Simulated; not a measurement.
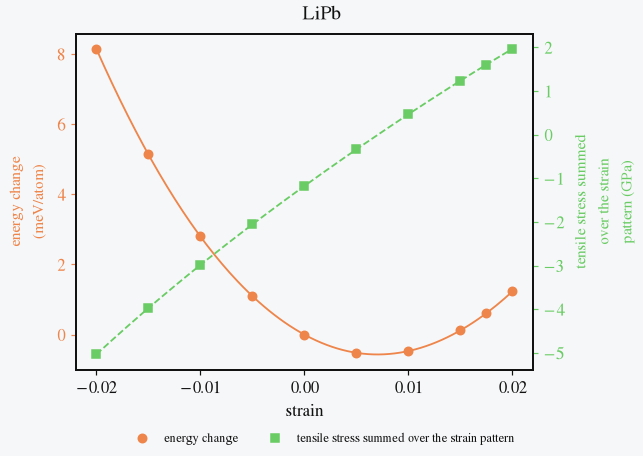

The plot gives the computed energy change and tensile stress summed over the strain pattern against strain for LiPb, space group Pm-3m (No. 221).

The given structure:
```yaml
crystal:
  lattice:
    - [3.52200, 0.00000, 0.00000]
    - [0.00000, 3.52200, 0.00000]
    - [0.00000, 0.00000, 3.52200]
  atoms:
    - { symbol: Li, position: [0.50000, 0.50000, 0.50000] }
    - { symbol: Pb, position: [0.00000, 0.00000, 0.00000] }
```

Computed with an electronic-structure code: homogeneous strain of a crystal along one Voigt pattern with engineering shear, fractional coordinates fixed, by plane-wave density functional theory with PAW datasets, free energies less that of the undisturbed cell; scalar-relativistic. Level: r2SCAN, no spin polarisation.

wave cutoff 500 eV; k mesh 14×14×14; occupations Gaussian; smearing width 0.15 eV; k shift (0, 0, 0) (mesh steps); start as given; strain pattern (1, 1, 0, 0, 0, 0) (xx yy zz yz xz xy with engineering shear).

Question: Is the starting structure at a minimum along this coordinate?

Answer: No: the energy falls towards positive values, so the start isn't a stationary minimum along this path.

Question: Where is the energy change lowest, and are there other minima?

Answer: The lowest computed point is at strain 0.0050 (−0.52 meV/atom), in a single well.

Keep in mind: reference crystal is not relaxed.

Cost: 10 of the runs behind this (r2SCAN single point; inputs of 2 atoms) took 14 to 37 s of wall time each (median 24 s), on one thread of Arm Neoverse V1. Launch command: `dft run input.yaml --threads 1 --pin off --max-ram 2560MiB --backend cpu --events-out ev --progress --plain --runs-dir out`. The hosts were shared, and the program was a development build.
